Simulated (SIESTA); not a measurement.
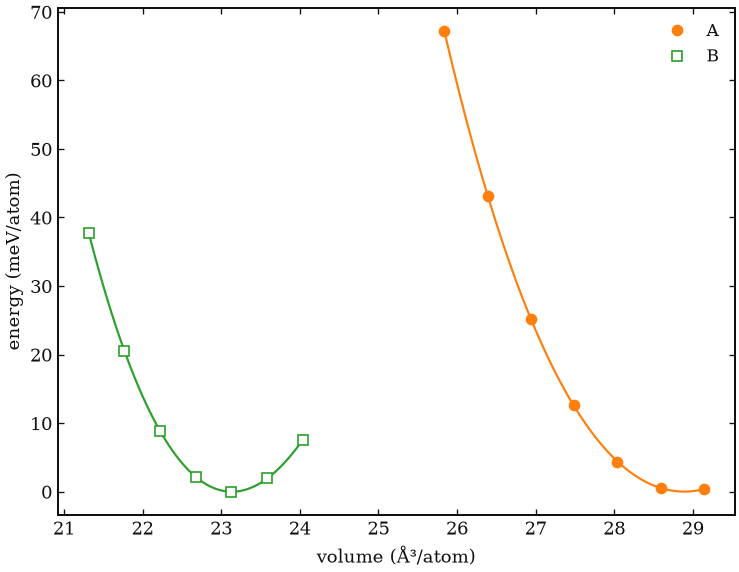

The figure compares two calculations of the energy against volume, each curve from its own zero. The first is for AlAs, space group F-43m (No. 216).

The cell holds 2 atoms.

Computed with SIESTA 5.4.2: DFT in numerical atomic orbitals with pseudopotentials, no spin polarisation; energies at scaled volumes of the given cell, shape and fractions fixed, counted from the fit's minimum, third-order Birch-Murnaghan fit. Level: PBE with D3(BJ).

- k mesh: 8×8×8
- occupations: Fermi–Dirac
- smearing width: 0.05 eV
- potentials: PseudoDojo 0.4 standard, converted to PSML
- program settings: basis DZP, mesh cutoff 500 Ry

In the second, Al is replaced by In on all its sites, which gives InAs in the same structure. The second calculation uses k mesh 8×8×8.

Which of A and B is the second calculation, and what did the change do?

A. The equilibrium volume rises from 23.14 to 28.89 Å³/atom (+25 %) and the bulk modulus falls from 73.6 to 53.2 GPa (−28 %).

V0 and the bulk modulus come from third-order Birch–Murnaghan fits.

Time and hardware: of two timed runs behind this (PBE+D3(BJ) equation of state; inputs of 2 atoms), the shorter took 4 min of wall time and the longer 5.2 min, on one thread of Arm Neoverse V1. The hosts were shared, so the times are rough.
